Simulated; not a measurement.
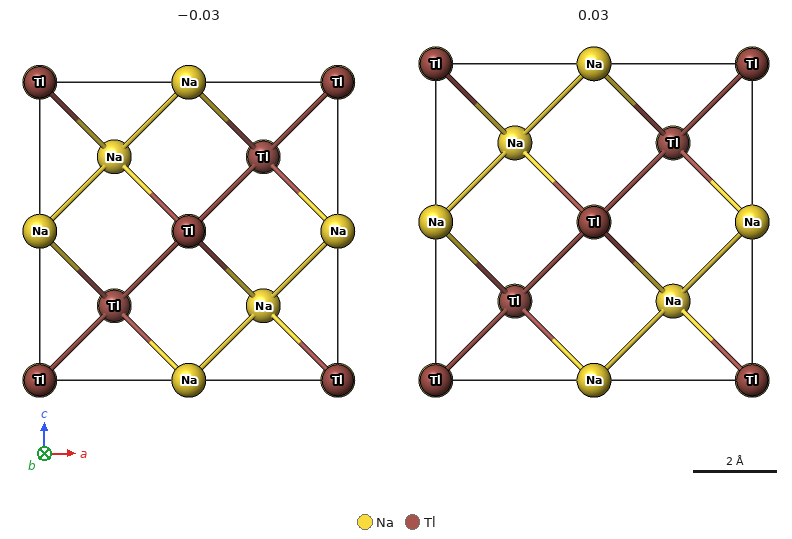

A crystal of NaTl (set up in Fd-3m), under equal strain along all axes (cell held, atoms fixed by symmetry), with energies (extrapolated to zero smearing) counted from the relaxed crystal, which is the row at zero. The picture shows the first and the last member. Style: ball-and-stick. Shown: the conventional cell (4 times the calculation's cell), along the b axis. Lengths and directions refer to the drawn axes.

Computed with an electronic-structure code: DFT r2SCAN, scalar-relativistic, plane waves, PAW. Settings: plane-wave cutoff 500 eV; k-point mesh 12 × 12 × 12; occupations gaussian; smearing width 0.1 eV; no spin polarisation.

```json
{"strain": "−0.03", "energy (meV/atom)": "17.04", "a (Å)": "7.267"}
{"strain": "−0.02", "energy (meV/atom)": "7.10", "a (Å)": "7.342"}
{"strain": "−0.01", "energy (meV/atom)": "1.59", "a (Å)": "7.417"}
{"strain": "0.0", "energy (meV/atom)": "0.00", "a (Å)": "7.492"}
{"strain": "0.01", "energy (meV/atom)": "?", "a (Å)": "?"}
{"strain": "0.02", "energy (meV/atom)": "6.82", "a (Å)": "7.642"}
{"strain": "0.03", "energy (meV/atom)": "14.50", "a (Å)": "7.717"}
```

Q: One row is withheld. What does the calculation give there?

A: A parabola through three neighbouring rows (0.0, 0.02, 0.03) gives, with Lagrange weights, (0.3333)(0.00) + (1.0000)(6.82) + (−0.3333)(14.50) = 1.99 meV/atom. The calculation gives 1.87 meV/atom (a = 7.567 Å). The estimate is 0.12 meV/atom too high. From the first member to the last: Na–Tl 3.147 → 3.341 Å, Tl–Tl 3.147 → 3.341 Å, Na–Na 3.147 → 3.341 Å.

The whole series:

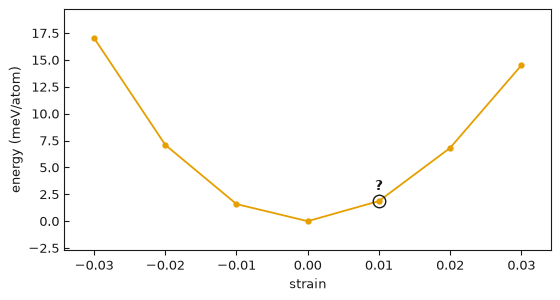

Each member starts from this one structure; whether another phase lies lower wasn't checked.

Run times: 7 of the runs behind this (r2SCAN single point; inputs of 4 atoms) took 26 to 38 s of wall time each (median 28 s), on one thread of Arm Neoverse V1. Launch command: `dft run input.yaml --threads 1 --pin off --max-ram 2560MiB --backend cpu --events-out ev --progress --plain --runs-dir out`. The hosts were shared, and the program was a development build.
